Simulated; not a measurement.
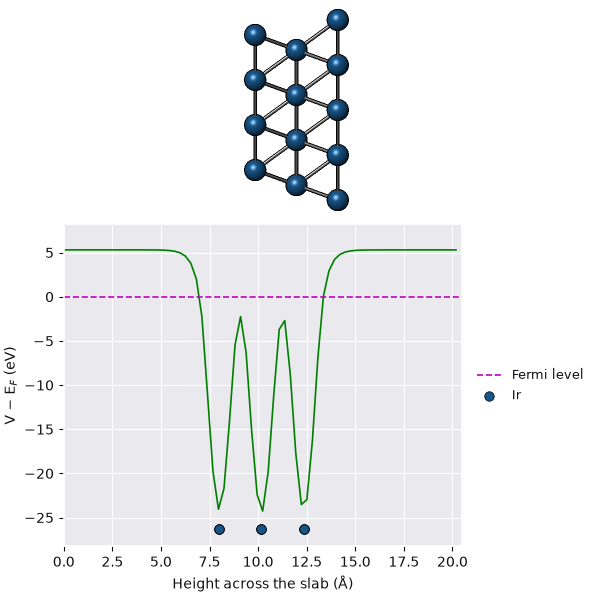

Plane-averaged electrostatic potential energy of an electron across the slab; circles at the bottom mark the heights of the atoms (positions after relaxation). The structure is drawn too.

System: a (111) slab cut from Ir (Fm-3m), 12 atoms in the cell. Starting structure of the relaxation:

```yaml
crystal:
  lattice:
    - [5.47394, 0.00000, 0.00000]
    - [-2.73697, 4.74057, 0.00000]
    - [0.00000, 0.00000, 20.46945]
  atoms:
    - { symbol: Ir, position: [0.33333, 0.16667, 0.39083] }
    - { symbol: Ir, position: [0.33333, 0.66667, 0.39083] }
    - { symbol: Ir, position: [0.83333, 0.16667, 0.39083] }
    - { symbol: Ir, position: [0.83333, 0.66667, 0.39083] }
    - { symbol: Ir, position: [0.66667, 0.33333, 0.50000] }
    - { symbol: Ir, position: [0.66667, 0.83333, 0.50000] }
    - { symbol: Ir, position: [0.16667, 0.33333, 0.50000] }
    - { symbol: Ir, position: [0.16667, 0.83333, 0.50000] }
    - { symbol: Ir, position: [0.00000, 0.50000, 0.60917] }
    - { symbol: Ir, position: [0.00000, 0.00000, 0.60917] }
    - { symbol: Ir, position: [0.50000, 0.50000, 0.60917] }
    - { symbol: Ir, position: [0.50000, 0.00000, 0.60917] }
```

Method: DFT PBE, scalar-relativistic, plane waves, PAW, no spin polarisation, 4×4×1 k mesh, 420 eV cutoff, Gaussian smearing of 0.1 eV.

Read off the work function of each face.

Answer. The work function is 5.30 eV, the same on both faces. The two vacuum levels agree, so the slab has no net dipole along its normal.

How thick are slab and vacuum?

Answer. The outermost atoms are 4.3 Å apart, which leaves 16.1 Å of vacuum in a cell 20.5 Å high.

Spin-orbit coupling is left out, which matters for Ir.

A run of the PBE relaxation behind this (12 atoms in its input) took 36 s on 4 threads of Arm Neoverse V1, with a peak memory of 1.3 GiB. The command was `dft run input.yaml --threads 4 --pin off --max-ram 10240MiB --backend cpu --events-out ev --progress --plain --runs-dir out`. The host was shared with other jobs. The program was a development build.
